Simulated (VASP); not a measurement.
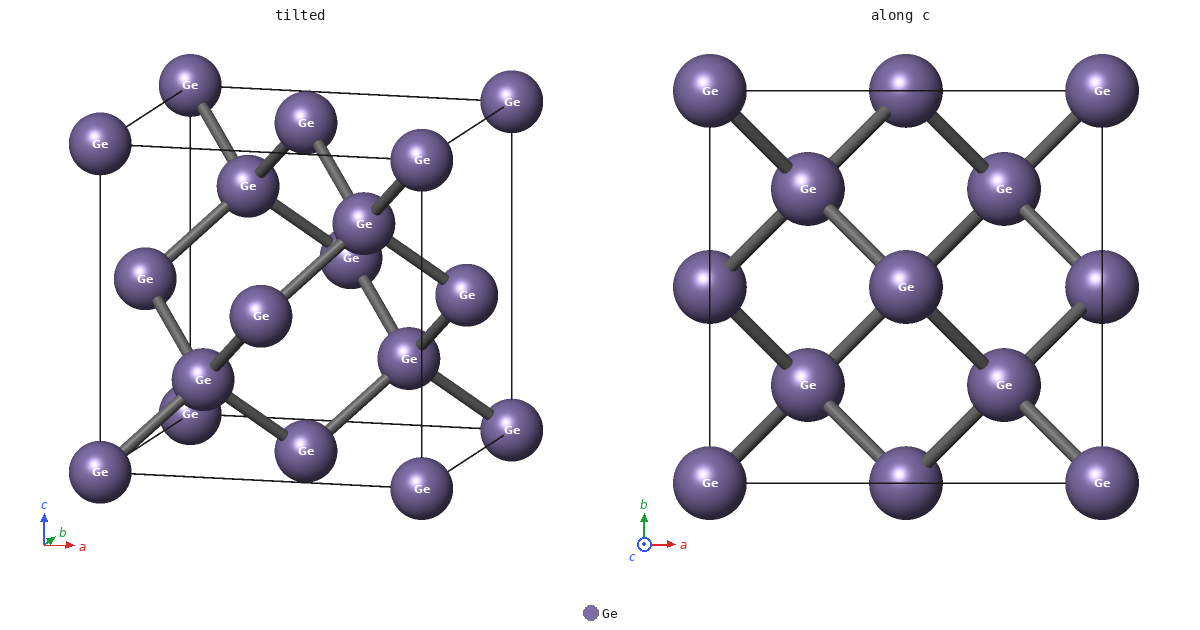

Ge, diamond, space group Fd-3m (No. 227), a = 5.658 Å, b = 5.658 Å, c = 5.658 Å, α = 90.00°, β = 90.00°, γ = 90.00°. Shown here is a ball-and-stick view of the crystal, taken slightly off an axis and along the c axis. The wireframe shows the conventional unit cell. This one geometry was run with nine functionals. The cell is a measured structure from the Crystallography Open Database.

Alike in all runs: VASP 6.6.1; cutoff 520 eV; k mesh 8 × 8 × 8 on the run's cell of 2 atoms; occupations fermi-dirac, width 0.05 eV; no spin polarisation; no spin-orbit coupling. LDA runs use LDA potentials, the others PBE ones. One further level without a band path is left out.

| level | pressure (GPa) | gap (eV) |
| --- | --- | --- |
| BLYP | 7.6 | metal |
| LAK | 4.5 | 0.81 |
| revTPSS | -3.6 | 0.17 |
| LDA | -1.1 | metal |
| revPBE | 4.7 | 0.12 |
| TPSS | -0.7 | 0.14 |
| MS2 | -0.8 | 0.54 |
| rSCAN | 0.8 | 0.38 |
| r2SCAN | ? | ? |

**Fill in the row of r2SCAN.**

Pressure 0.6 GPa; gap 0.40 eV. That is between TPSS and rSCAN in pressure.

**Order the levels by the equilibrium volume that these pressures point to, smallest first.**

revTPSS (-3.6 GPa), LDA (-1.1 GPa), MS2 (-0.8 GPa), TPSS (-0.7 GPa), r2SCAN (0.6 GPa), rSCAN (0.8 GPa), LAK (4.5 GPa), revPBE (4.7 GPa), BLYP (7.6 GPa). A higher pressure at one volume points to a larger equilibrium volume, as long as the bulk moduli are alike; rows a few tenths of a GPa apart can't be told apart.

Gaps are the least found on the k-mesh or band path.

Caveat: semilocal functionals underestimate gaps, so a compound with a small gap can come out metallic; rows whose functional differs from that of their potentials carry a shift in pressure and volume, which can reorder them; gaps of a few tenths of an eV or less are fragile: at this level of theory the bands may already be inverted off the mesh, while the real compound's gap is often wider than semilocal functionals give.

Run times: 9 timed runs behind this (inputs of 2 atoms) took 71 s to 9 min of wall time each (median 4.5 min), on one MPI rank of various AMD EPYC and Intel Xeon processors. For example: revPBE band structure, 71 s; LDA band structure, 2.4 min; r2SCAN band structure, 4 min; revTPSS band structure, 5.5 min; LAK band structure, 5.8 min; MS2 band structure, 9 min. Launch command: `mpirun -np 1 vasp_std > vasp.out`. The times give a sense of scale, and aren't a controlled comparison. The hosts were shared with other jobs, which can slow a run.
